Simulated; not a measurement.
System: BN, space group F-43m (No. 216).

The given structure:
```xyz
4
Lattice="0.0000 -1.8130 -1.8130 0.0000 1.8130 -1.8130 3.6260 0.0000 0.0000" Properties=species:S:1:pos:R:3 pbc="T T T"
B     1.8130    0.0000   -1.8130
B     0.0000    0.0000    0.0000
N     0.9065    0.9065   -0.9065
N     2.7195   -0.9065   -0.9065
```

Displacement pattern for amplitude 1 (x, y, z for each atom, in the order of the cell):
```json
{"atom": "B1", "x": "-1.00", "y": "0.00", "z": "0.00"}
{"atom": "B2", "x": "1.00", "y": "0.00", "z": "0.00"}
{"atom": "N3", "x": "0.00", "y": "0.00", "z": "0.00"}
{"atom": "N4", "x": "0.00", "y": "0.00", "z": "0.00"}
```

How it was computed, with an electronic-structure code: a normal mode of the cell frozen into a crystal at growing amplitude, by plane-wave density functional theory with PAW datasets, free energies less that of the undisturbed cell; scalar-relativistic. Level: r2SCAN, no spin polarisation.

- wave cutoff: 500 eV
- k mesh: 10×10×6
- occupations: Gaussian
- smearing width: 0.05 eV
- k shift: (0, 0, 0) (mesh steps)
- start: as given

The points at mode amplitude −0.09, −0.03, 0.06 and 0.12 follow from computed ones by symmetry.

Describe the result: the energy change and force along the mode against mode amplitude. The mode amplitude takes the values −0.120, −0.090, −0.060, −0.030, 0.000, 0.015, 0.030, 0.045, 0.060, 0.075, 0.090, 0.105, 0.120 Å.

The energy rises on both sides of the starting structure, which is therefore the lowest of these points. The energy change is 757.1 meV/cell at mode amplitude −0.120 Å and 757.1 meV/cell at 0.120 Å; the lowest computed point is at mode amplitude 0.000 Å (0.0 meV/cell), and no other minimum shows. The force along the mode falls from 12.5 eV/Å at mode amplitude −0.120 Å to −12.5 eV/Å at 0.120 Å, and changes sign near 0.000 Å. The harmonic force constant k (E = k x²/2 near the start) is 106 eV/Å². The phonon wavenumber is 1160 cm⁻¹.

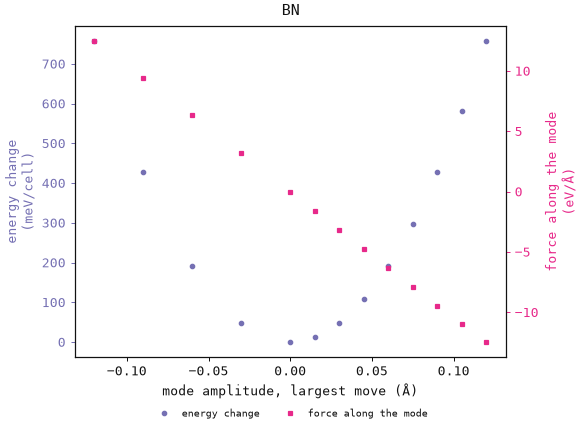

Limits of the calculation: reference crystal is not relaxed.

Cost: 9 of the runs behind this (r2SCAN single point; inputs of 4 atoms) needed 5.3 to 7.5 s of wall time each (median 5.5 s), on 2 threads of Intel Xeon at 2.5 GHz (Skylake/Cascade Lake). Launch command: `dft run input.yaml --threads 2 --pin off --max-ram 5120MiB --backend cpu --events-out ev --progress --plain --runs-dir out`. The hosts were shared, and the program was a development build.
